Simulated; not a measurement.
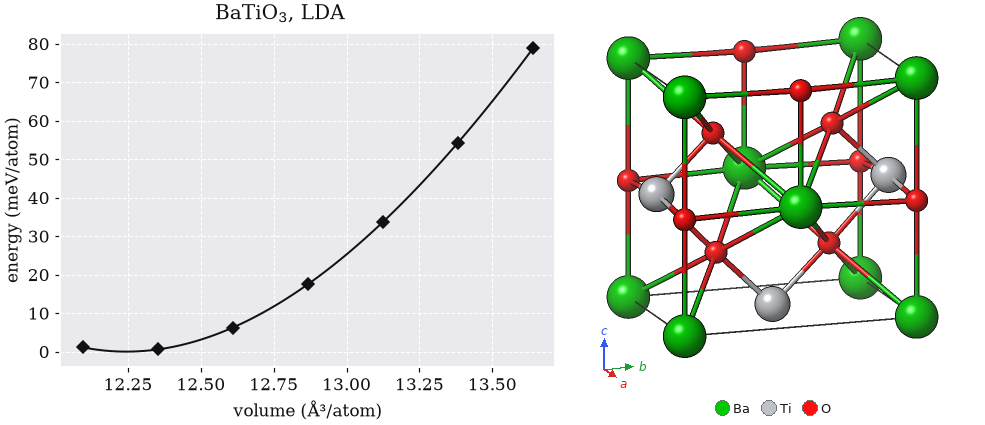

The plot gives the computed energy against volume for BaTiO₃, space group Amm2 (No. 38). The conventional cell is drawn beside the plot.

Starting cell:
```xyz
5
Lattice="3.9855 0.0000 0.0000 0.0000 2.8369 2.8451 0.0000 -2.8369 2.8451" Properties=species:S:1:pos:R:3 pbc="T T T"
Ba    0.0000    0.0000    0.0000
Ti    1.9928    0.0000    2.9157
O     1.9928    1.3804    4.2594
O     1.9928   -1.3804    4.2594
O     0.0000    0.0000    2.7735
```

How it was computed, with an electronic-structure code: all-electron LAPW DFT, no spin polarisation; energies at scaled volumes of the given cell, shape and fractions fixed, counted from the fit's minimum, third-order Birch-Murnaghan fit. Level: LDA.

k mesh 7×7×7; occupations Fermi–Dirac; smearing width 0.05 eV; potentials all electron LAPW, scalar relativistic; program settings basis error eV/atom 0.002.

This calculation gives: equilibrium volume 12.24 Å³/atom and bulk modulus 194 GPa.

Now the level changes from LDA to PBEsol. How do these quantities change?

The equilibrium volume rises from 12.24 to 12.57 Å³/atom (+2.7 %) and the bulk modulus falls from 194 to 178 GPa (−8.2 %).

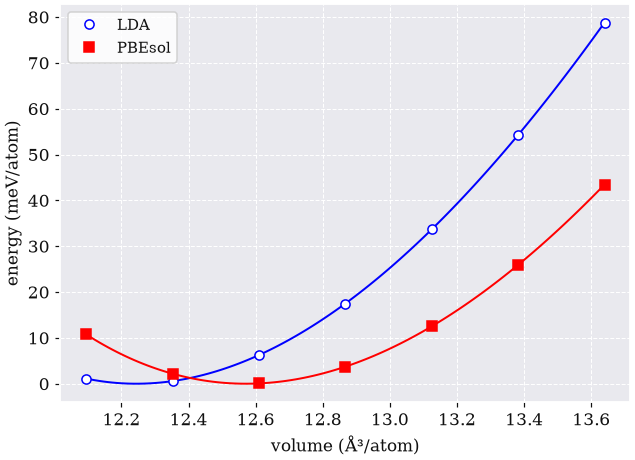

The two results together.

For both, limits of the calculation: the atomic fractions, and in a volume scan the shape, are frozen while scaling, which makes layered, chain and framework solids too stiff.

V0 and the bulk modulus come from third-order Birch–Murnaghan fits.

Wall-clock times with 5 atoms in the input: LDA equation of state, 5.9 min; PBEsol equation of state, 6.1 min. They ran on 4 threads of AMD EPYC 7R43 (Zen 3). This isn't a like-for-like benchmark. The hosts were shared with other jobs. The program was a development build.
